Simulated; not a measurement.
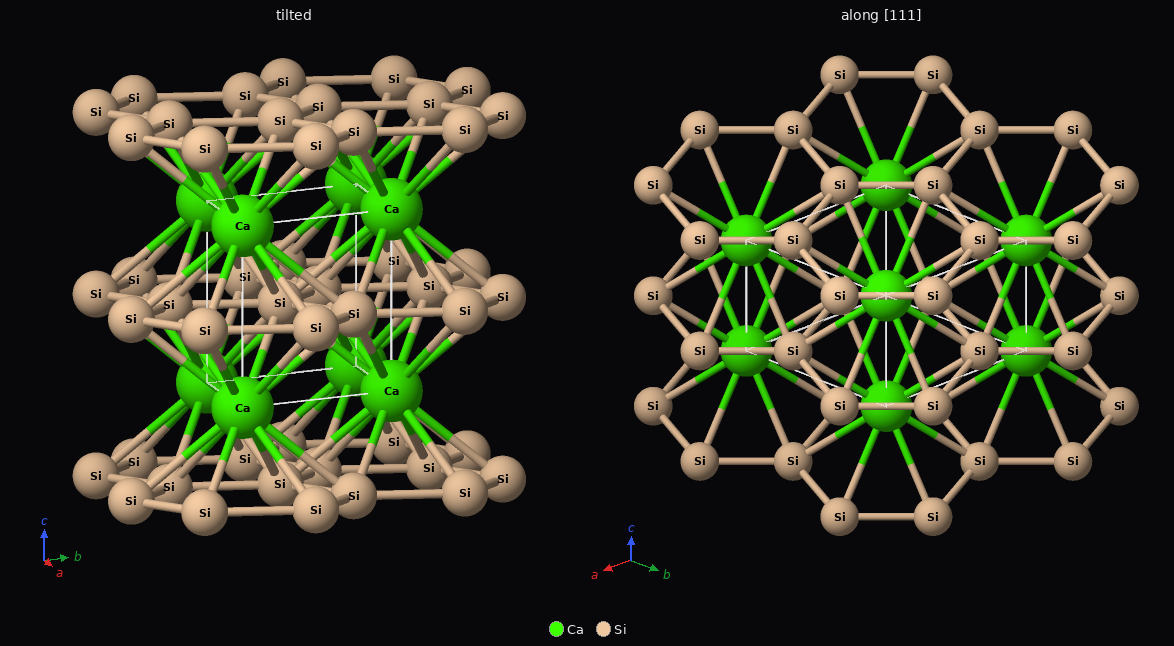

View slightly off an axis and along [111], drawn as a ball-and-stick model. The wireframe shows the conventional unit cell. A few atoms beyond the faces are included. Cell: a = 4.242 Å, b = 4.242 Å, c = 3.976 Å, α = 90.00°, β = 90.00°, γ = 120.00°.

- The structure is one of CaSi₂.
- It is primitive hexagonal, space group P6/mmm (No. 191).
- Its structure type: AlB₂ type.
- The cell has 3 atoms, namely 1 Ca, 2 Si.
- Each Ca has twelve Si at about 3.2 Å. Around each Si lie six Ca and three Si (about 3.2 Å to Ca, 2.4 Å to Si).
- With all bonds counted the structure is a three-dimensional framework. Leaving out the bonds to Ca, what remains is Si layers parallel to (001).

Starting structure: a structure listed in the Materials Project. The cell was then strained or its atoms displaced on purpose. It was run through an electronic-structure code as a DFT input.

The PBEsol single point behind this (3 atoms in its input) took 15 s of wall time on one thread (processor not recorded). The command was `dft run input.yaml --threads 1 --pin off --max-ram 1331MiB --backend cpu --events-out ev --progress --plain --runs-dir out`. The program was a development build.
